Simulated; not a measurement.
The input:

```
crystal:
  lattice:
    - [1.9539220138, 1.1280974006, 6.3872668806]
    - [-1.9539220138, 1.1280974006, 6.3872668806]
    - [0.0, -2.2561948013, 6.3872668806]
  atoms:
    - { symbol: Zn, position: [0.0037738626, 0.0037738626, 0.0037738626] }
    - { symbol: Zn, position: [0.4963944497, 0.4963944497, 0.4963944497] }
    - { symbol: Se, position: [0.624441102, 0.624441102, 0.624441102] }
    - { symbol: S, position: [0.1253895859, 0.1253895859, 0.1253895859] }
kpoints:
  mp_grid: { grid: [8, 8, 8] }
  band_path:
    path:
      - [0.0, 0.0, 0.0]
      - [-0.5, -0.5, -0.5]
      - [-0.5, -0.1874622838, -0.8125377162]
      - [-0.1874622838, 0.1874622838, -0.5]
      - [0.0, 0.0, -0.5]
      - [0.0, 0.3437311419, -0.3437311419]
      - [-0.3437311419, 0.0, -0.6562688581]
      - [-0.5, 0.0, -0.5]
    npoints: 1
hamiltonian:
  xc: pbe
scf:
  occupations: { method: fixed }
  n_extra_bands: 10
magnetization:
  noncollinear: true
  spin_orbit: true
output:
  forces: true
  stress: true
  eigenvalues: true
  write_density: true
  write_potential: true
  elf: true
  volumetric_format: npy
```

Run as:
```bash
dft run input.yaml --threads 2 --pin off --max-ram 2211MiB --backend cpu --events-out ev --progress --plain --runs-dir out
```

What will the density of states look like?

There is a gap; over the k points computed it is 1.38 eV (direct among those points). The upper group of valence states starts about 6.9 eV under the valence-band top (which lies at −0.7 eV on this axis), with a gap beneath it; it holds about 32 electrons a cell. Within the window shown, the tallest peak of the filled states lies 6.3 eV under the valence-band top, at about 23 states per eV and cell.

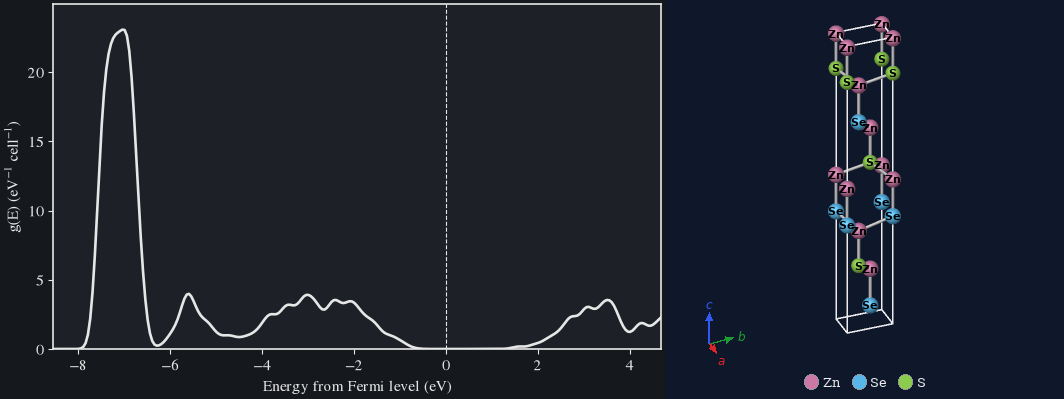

Density of states, beside the structure. Energies are counted from the Fermi level, put mid-gap where there is a gap. The curve is built from the levels of the k mesh with Gaussians 0.3 eV wide, which also blur the band edges.

The run behind this (4 atoms in its input) took 2.1 min (wall time) on 2 threads of Arm Neoverse N1. The host was shared with other jobs. The program was a development build.
